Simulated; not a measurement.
## Run report: Al$_{6}$Ru, band-structure calculation

- system: Al$_{6}$Ru (Cmcm, 14 atoms in the cell)
- method: DFT r2SCAN, scalar-relativistic, plane waves, PAW, no spin polarisation

The structure derives from a Materials Project entry. Figures and captions count atoms from 1; the log counts them from 0 in places.

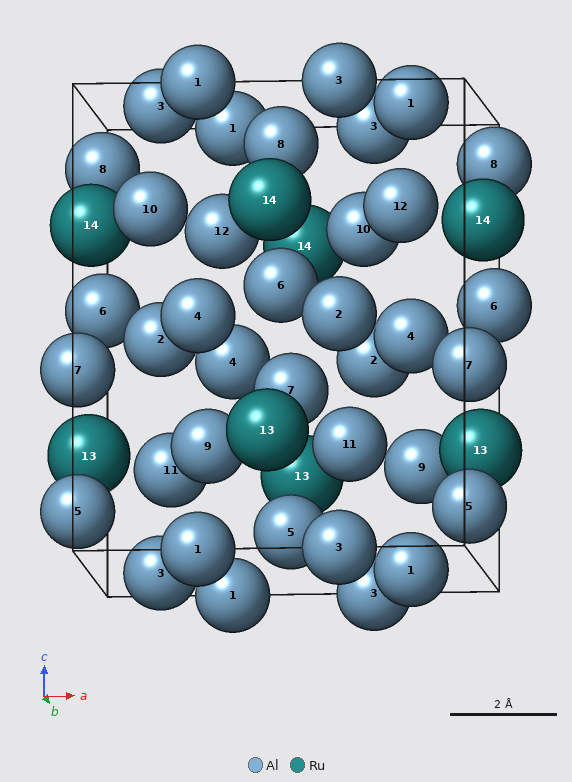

The structure (spheres-only view of the cell 2 times as large as that of the calculation, set on its symmetry axes, seen at an oblique angle; atoms are numbered from 1 in the order of the input). An atom can appear more than once, as a periodic image.

**Input**
```yaml
crystal:
  lattice:
    - [3.7302826611, -3.2608025604, 0.0]
    - [3.7302826611, 3.2608025604, 0.0]
    - [0.0, 0.0, 8.9286421437]
  atoms:
    - { symbol: Al, position: [0.3195002536, 0.3195002536, 0.0] }
    - { symbol: Al, position: [0.6804997464, 0.6804997464, 0.5] }
    - { symbol: Al, position: [0.6804997464, 0.6804997464, 0.0] }
    - { symbol: Al, position: [0.3195002536, 0.3195002536, 0.5] }
    - { symbol: Al, position: [0.8571118717, 0.1428881283, 0.0984601054] }
    - { symbol: Al, position: [0.1428881283, 0.8571118717, 0.5984601054] }
    - { symbol: Al, position: [0.8571118717, 0.1428881283, 0.4015398946] }
    - { symbol: Al, position: [0.1428881283, 0.8571118717, 0.9015398946] }
    - { symbol: Al, position: [0.0209382365, 0.6180463446, 0.25] }
    - { symbol: Al, position: [0.9790617635, 0.3819536554, 0.75] }
    - { symbol: Al, position: [0.3819536554, 0.9790617635, 0.25] }
    - { symbol: Al, position: [0.6180463446, 0.0209382365, 0.75] }
    - { symbol: Ru, position: [0.5352381941, 0.4647618059, 0.25] }
    - { symbol: Ru, position: [0.4647618059, 0.5352381941, 0.75] }
basis:
  ecutwfc: 500
kpoints:
  mp_grid: { grid: [8, 8, 4] }
  band_path:
    path:
      - [[0.0, 0.0, 0.0], [0.5, 0.5, 0.0], [0.44103174, 0.55896826, 0.0]]
      - [[-0.44103174, 0.44103174, 0.0], [0.0, 0.0, 0.0], [0.0, 0.0, 0.5], [-0.44103174, 0.44103174, 0.5]]
      - [[0.44103174, 0.55896826, 0.5], [0.5, 0.5, 0.5], [0.5, 0.5, 0.0]]
      - [[0.0, 0.0, 0.0], [0.0, 0.5, 0.0], [0.0, 0.5, 0.5], [0.0, 0.0, 0.5], [0.5, 0.5, 0.5]]
    npoints: 10
hamiltonian:
  xc: r2scan
scf:
  occupations: { method: gaussian, width: 0.1 }
  n_extra_bands: 35
output:
  forces: true
  stress: true
  eigenvalues: true
  populations: true
  dos: { projected: true, de: 0.02, nscf_kmesh: { grid: [12, 12, 6] } }
  bader: false
  write_density: true
  write_potential: true
  elf: true
  volumetric_format: npy
```

Run on 4 threads of Oxide Virtual Turin-like (Zen 5), 32 GiB of memory available, shared host.

Run as:
```bash
dft run input.yaml --threads 4 --pin off --max-ram 10240MiB --backend cpu --events-out ev --progress --plain --runs-dir out
```

**Output**
```
scf.n_extra_bands = 35 over 34 filled bands (N_el = 68.0): the run solves 69 bands
Engine: dft, x86_64-unknown-linux-gnu
Pseudopotentials: kind: paw
Pseudopotential: Al, paw, valence charge 3, recommended cutoff 500 eV (meta_gga), Al.paw
Pseudopotential: Ru, paw, valence charge 16, recommended cutoff 500 eV (meta_gga), Ru.paw
Functional definition: r2SCAN
  parameter k0 = 0.174
  parameter k1 = 0.065
  parameter a1 = 4.9479
  exchange = r2scan_x(k0 = k0, k1 = k1, a1 = a1)
  correlation = r2scan_c
Crystal: 14 atoms, lattice volume = 217.211 Å³
Basis set: ecut = 500 eV, 5519 PW (Γ), exchange–correlation on 160×160×288 points (64 copies of the dense FFT grid, shifted against one another)
Bands: 69, of which v1, the nominal top of the filled ones, is band 34 counted from 1 (33 counted from 0)
Symmetry: 8 space group operations
Space group: Cmcm (ITA 63), of the structure as read, at distance tolerance 6.0e-5 Å
k-points: 63 of 256
Non-local potential: Al, projectors of the file, l = 0: 2, l = 1: 2, l = 2: 1
Non-local potential: Ru, projectors of the file, l = 0: 3, l = 1: 2, l = 2: 2, l = 3: 1
PAW form: soft (Blöchl's): semilocal exchange-correlation on the pseudo side does not see the compensation charge
PAW frozen core: Al, regenerated for the run's functional (the file was generated under x = pbe(κ = 0.804, μ = 0.2195149727645171), c = pbe(β = 0.06672455060314922))
PAW frozen core: Ru, regenerated for the run's functional (the file was generated under x = pbe(κ = 0.804, μ = 0.2195149727645171), c = pbe(β = 0.06672455060314922))
PAW one-centre angular grid: Al, 302 points (default); XC on 160 Gauss nodes
PAW one-centre angular grid: Ru, 590 points (default); XC on 160 Gauss nodes
Initial density: superposition of atomic densities (neutral atoms: chi_scale 0, normalization atom), corrected by the library's trained network
Initial wavefunctions: pseudopotential atomic-orbital guess
Functional: x = r2scan, c = r2scan; τ floored in thin density (d = 2e-4 eV/Å³)
SCF iter   1: F=—  HF=-18271.080271 eV  |F-HF|=—  |Δ(HF+E_count)|=         —  Δρ=5.52e-3  dr2=5.44e-2  dr2_τ=8.39e-2  ethr=1.77e-3  ⟨swp⟩=5.8  Hψ=21410  notcnv=0  defer=954
preconditioner: auto → Kerker (q_TF=auto, 2.248 Å⁻¹)  [metal: Δε(μ)=0.032 eV  Ē_g=10.318 eV  σ=0.100 eV  W_gap=0.18  n_scr=42 (ndim 8)  ℏωp=18.2 eV  f_vac=0.000  D(μ)=3.88/eV (n_scr^D=18)]
SCF iter   2: F=—  HF=-18271.209194 eV  |F-HF|=—  |Δ(HF+E_count)|=   1.29e-1  Δρ=3.46e-3  dr2=2.72e-2  dr2_τ=2.75e-4  ethr=8.00e-5  ⟨swp⟩=2.0  Hψ=7136  notcnv=0  defer=1747
SCF iter   3: F=—  HF=-18271.206158 eV  |F-HF|=—  |Δ(HF+E_count)|=   3.04e-3  Δρ=1.95e-3  dr2=1.43e-2  dr2_τ=1.58e-3  ethr=4.00e-5  ⟨swp⟩=2.2  Hψ=3986  notcnv=0  defer=1747
SCF iter   4: F=—  HF=-18271.204499 eV  |F-HF|=—  |Δ(HF+E_count)|=   1.66e-3  Δρ=5.50e-4  dr2=6.20e-4  dr2_τ=1.17e-4  ethr=2.10e-5  ⟨swp⟩=2.0  Hψ=3499  notcnv=0  defer=1747
SCF iter   5: F=—  HF=-18271.204536 eV  |F-HF|=—  |Δ(HF+E_count)|=   3.68e-5  Δρ=1.57e-4  dr2=6.26e-5  dr2_τ=1.29e-6  ethr=9.11e-7  ⟨swp⟩=2.2  Hψ=4707  notcnv=0  defer=1747
SCF iter   6: F=—  HF=-18271.204626 eV  |F-HF|=—  |Δ(HF+E_count)|=   9.05e-5  Δρ=3.66e-5  dr2=4.53e-6  dr2_τ=1.22e-7  ethr=9.20e-8  ⟨swp⟩=2.2  Hψ=4323  notcnv=0  defer=1747
SCF iter   7: F=—  HF=-18271.204627 eV  |F-HF|=—  |Δ(HF+E_count)|=   9.64e-7  Δρ=7.44e-6  dr2=1.72e-7  dr2_τ=1.07e-8  ethr=6.66e-9  ⟨swp⟩=2.0  Hψ=4228  notcnv=0  defer=1747
SCF iter   8: F=-18271.204627 eV  HF=-18271.204627 eV  |F-HF|=8.02e-9  |Δ(HF+E_count)|=   1.87e-7  Δρ=2.94e-6  dr2=3.08e-8  dr2_τ=9.90e-10  ethr=1.47e-10  ⟨swp⟩=18.6  Hψ=36120  notcnv=0
SCF 1 converged in 8 iterations: F = -18271.204627 eV  dr2 = 3.08e-8
  greatest PAW one-centre occupation: 0.997 electrons in one spin orbital (limit 2), on the Ru atom at site 13 (counted from 0), in its partial waves of l = 1
```

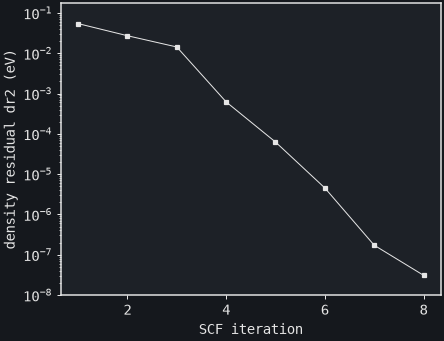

Convergence of the self-consistent field: density residual dr2 against the SCF iteration. The residual falls at every step.

```
NSCF: frozen V_eff on 114 k-points
NSCF: frozen V_eff on 172 k-points
SCF converged after 8 iterations
Free energy (F): -18271.204627 eV
Harris-Foulkes:  -18271.204627 eV  (|F-HF|=8.02e-9)
Internal energy: -18271.185121 eV  (E = F + TS)
E sigma→0 (E₀):  -18271.194874 eV
Entropy (-TS):   -0.019507 eV (-1.393 meV/atom)
Fermi energy:    10.345777 eV
--- Per-component energies (eV) ---
  E_band       = -363.205888
  E_kinetic    = 1321.193492
  E_local      = -5389.944191  (includes V_loc(G=0)·N_el)
  E_nonlocal   = 801.738567
  E_hartree    = 2134.250393
  E_xc         = -815.378672
  E_vxc        = -918.258142  (∫ρ·V_xc dr)
  E_paw        = -12637.295419  (= ΣΔE_a)
  E_vpaw       = -500.347413  (= ΣTr[D̂ρ^β])
  E_aug_tail   = 0.000171  (compensation charges beyond the density's cutoff)
  E_vtau       = 53.923226  (kinetic-family band-sum trace: ∫τ·v_τ [+ j·A + Jᵃ·Aᵃ] dr)
  E_ewald      = -3684.406254
  E_core_change = -1.343208  (= ΣΔE_core)
  E_smearing   = -0.019507  (= −TS)
  E_closure    = -0.000000  (closes the sum)
  Σ components = -18271.204627   (vs F -18271.204627, Δ=0.00e0)
--- Forces (eV/Å), atoms counted from 1 ---
  atom   1  Al    -0.00011804     0.00000000    -0.00000000
  atom   2  Al     0.00011804     0.00000000     0.00000000
  atom   3  Al     0.00011804     0.00000000    -0.00000000
  atom   4  Al    -0.00011804     0.00000000     0.00000000
  atom   5  Al    -0.00000000     0.00111145     0.00137508
  atom   6  Al     0.00000000    -0.00111145     0.00137508
  atom   7  Al    -0.00000000     0.00111145    -0.00137508
  atom   8  Al     0.00000000    -0.00111145    -0.00137508
  atom   9  Al    -0.00088596     0.00119481     0.00000000
  atom  10  Al     0.00088596    -0.00119481     0.00000000
  atom  11  Al     0.00088596     0.00119481     0.00000000
  atom  12  Al    -0.00088596    -0.00119481     0.00000000
  atom  13  Ru     0.00000000    -0.00258769     0.00000000
  atom  14  Ru     0.00000000     0.00258769     0.00000000
  max |Σ_I F_I| component: 4.12e-17 eV/Å
--- Stress (GPa, compression-positive) ---
       -0.002277       0.000000       0.000000
        0.000000      -0.006757       0.000000
        0.000000       0.000000      -0.003837
  P = ⅓ Tr σ = -0.0043 GPa (-0.043 kbar)
--- Band table (eV; the first three rows and the last of 63) ---
  k-point 0: bands = ["-64.4639", "-64.4639", "-33.7663", "-33.7662", "-33.7545", "-33.7542", "-33.7432", "-33.7410", "-1.4913", "0.4087", "0.5730", "3.9704", "4.0311", "4.6700", "5.2138", "5.2280", "5.3754", "5.4066", "5.8295", "6.2113", "6.2630", "6.3523", "6.5086", "6.5646", "6.8424", "7.0738", "7.1154", "7.3293", "7.4306", "8.1474", "8.2182", "8.8188", "9.1899", "9.4255", "10.2207", "11.1923", "11.4852", "11.6623", "11.8208", "11.8311", "12.2497", "12.9278", "13.2938", "13.2986", "13.3395", "13.7831", "14.0339", "14.4445", "14.7433", "14.8476", "14.8521", "15.0446", "15.4808", "15.8269", "16.4647", "17.2867", "17.3546", "17.4214", "17.9000", "18.7824", "18.9755", "19.9986", "20.1376", "20.6653", "20.7069", "20.9953", "21.0344", "21.6199", "21.6565"]
  k-point 1: bands = ["-64.4639", "-64.4639", "-33.7663", "-33.7662", "-33.7545", "-33.7542", "-33.7429", "-33.7413", "-1.3644", "-0.3659", "1.5556", "3.8286", "4.0611", "4.5962", "4.8540", "5.1026", "5.1792", "5.3314", "5.5675", "5.7452", "6.4683", "6.5368", "6.6745", "6.7246", "6.9371", "7.0883", "7.2349", "7.5039", "7.6897", "8.4530", "8.5387", "8.8613", "9.2279", "9.4730", "10.3564", "11.3037", "11.3730", "11.5065", "11.6888", "11.6899", "11.7742", "12.0839", "12.3083", "13.1503", "13.4287", "13.7975", "14.2488", "14.8735", "15.1209", "15.1361", "15.4688", "15.5382", "15.8363", "16.2601", "16.4940", "16.7356", "16.8031", "17.5991", "18.8343", "18.8944", "19.0354", "19.3145", "19.5664", "19.8111", "20.1192", "20.1633", "20.2982", "21.8997", "22.0738"]
  k-point 2: bands = ["-64.4639", "-64.4639", "-33.7662", "-33.7662", "-33.7543", "-33.7543", "-33.7421", "-33.7421", "-0.9865", "-0.9865", "2.7675", "2.7675", "4.3121", "4.3121", "4.9038", "4.9038", "5.1640", "5.1640", "5.5206", "5.5206", "6.6134", "6.6134", "6.6190", "6.6190", "7.0353", "7.0353", "7.6062", "7.6062", "8.1252", "8.1252", "9.2389", "9.2389", "9.2840", "9.2840", "11.0511", "11.0511", "11.0611", "11.0611", "11.5993", "11.5993", "11.7342", "11.7342", "12.0751", "12.0751", "13.2608", "13.2608", "15.2000", "15.2000", "15.2661", "15.2661", "15.8379", "15.8379", "16.7858", "16.7858", "17.2559", "17.2559", "17.2834", "17.2834", "17.5932", "17.5932", "18.4873", "18.4873", "18.6472", "18.6472", "21.2257", "21.2257", "21.5613", "21.5613", "22.2765"]
  k-point 62: bands = ["-64.4638", "-64.4638", "-33.7669", "-33.7669", "-33.7553", "-33.7553", "-33.7421", "-33.7421", "1.5880", "1.5880", "1.7514", "1.7514", "2.5794", "2.5794", "2.8876", "2.8876", "4.8612", "4.8612", "5.1349", "5.1349", "5.6265", "5.6265", "6.2371", "6.2371", "7.1432", "7.1432", "8.1428", "8.1428", "8.3532", "8.3532", "8.6868", "8.6868", "9.3865", "9.3865", "13.0105", "13.0105", "13.3423", "13.3423", "13.8013", "13.8013", "13.8119", "13.8119", "14.2062", "14.2062", "14.2530", "14.2530", "14.4307", "14.4307", "15.3859", "15.3859", "16.4140", "16.4140", "16.5509", "16.5509", "17.1649", "17.1649", "17.5176", "17.5176", "17.6931", "17.6931", "17.9256", "17.9256", "18.3735", "18.3735", "19.6651", "19.6651", "19.7002", "19.7002", "20.7681"]
--- Löwdin populations: 14 sites ---
  site symbol       q [e]
     0     Al      3.0041
     1     Al      3.0041
     2     Al      3.0041
     3     Al      3.0041
     4     Al      2.9101
     5     Al      2.9101
     6     Al      2.9101
     7     Al      2.9101
     8     Al      2.8471
     9     Al      2.8471
    10     Al      2.8471
    11     Al      2.8471
    12     Ru     16.1571
    13     Ru     16.1571
  spilling = 0.009422 (of n_electrons = 68.000000)
```

**File populations.tsv**
```
# site	symbol	l	j	q
# orbitals = lowdin
# n_electrons = 68.000000
# spilling = 0.009422
0	Al	0_3S	-	0.778785
0	Al	1_3P	-	2.225353
1	Al	0_3S	-	0.778785
1	Al	1_3P	-	2.225353
2	Al	0_3S	-	0.778785
2	Al	1_3P	-	2.225353
3	Al	0_3S	-	0.778785
3	Al	1_3P	-	2.225353
4	Al	0_3S	-	0.792201
4	Al	1_3P	-	2.117872
5	Al	0_3S	-	0.792201
5	Al	1_3P	-	2.117872
6	Al	0_3S	-	0.792201
6	Al	1_3P	-	2.117872
7	Al	0_3S	-	0.792201
7	Al	1_3P	-	2.117872
8	Al	0_3S	-	0.834593
8	Al	1_3P	-	2.012477
9	Al	0_3S	-	0.834593
9	Al	1_3P	-	2.012477
10	Al	0_3S	-	0.834593
10	Al	1_3P	-	2.012477
11	Al	0_3S	-	0.834593
11	Al	1_3P	-	2.012477
12	Ru	0_4S	-	1.906618
12	Ru	0_5S	-	0.489817
12	Ru	1_4P	-	5.982612
12	Ru	2_4D	-	7.778047
13	Ru	0_4S	-	1.906618
13	Ru	0_5S	-	0.489817
13	Ru	1_4P	-	5.982612
13	Ru	2_4D	-	7.778047
```

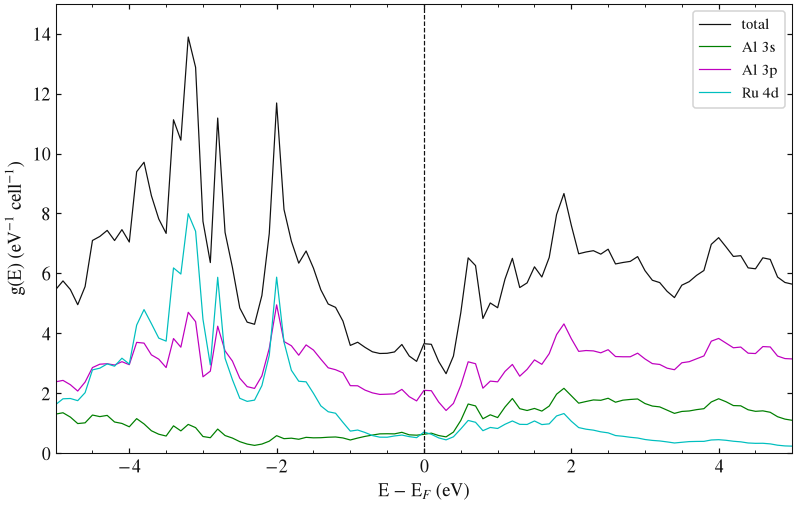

Density of states (projected on Löwdin-orthogonalised atomic shells), with energies from the Fermi level. There are states at the Fermi level: a metal at this level of theory.

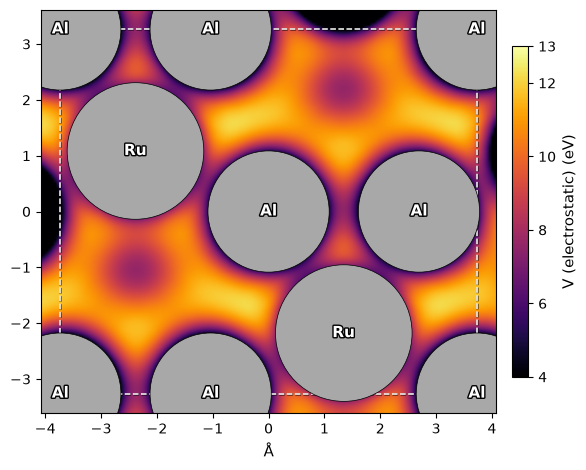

Electrostatic potential energy of an electron on the (001) plane of the conventional cell. Grey discs, where drawn, cover atomic cores. Outside the cores the potential energy rises away from the atoms and is highest about 1.7 Å from the nearest atoms; outside the discs it spans about 8 eV, and its zero is arbitrary. The fields are those of the smooth PAW valence density.

**Key numbers**

```csv
quantity,value
outcome,converged
space group (tolerance 0.01 Å),Cmcm (63)
electrons treated,68
free energy,−18271.2046 eV
Fermi energy,10.346 eV
gap on the k-point mesh,none (metallic)
pressure,0.00 GPa
largest force (length of the vector),0.003 eV/Å
wall time,68 s (CPU time 4.4 min)
peak memory,2.4 GiB
```
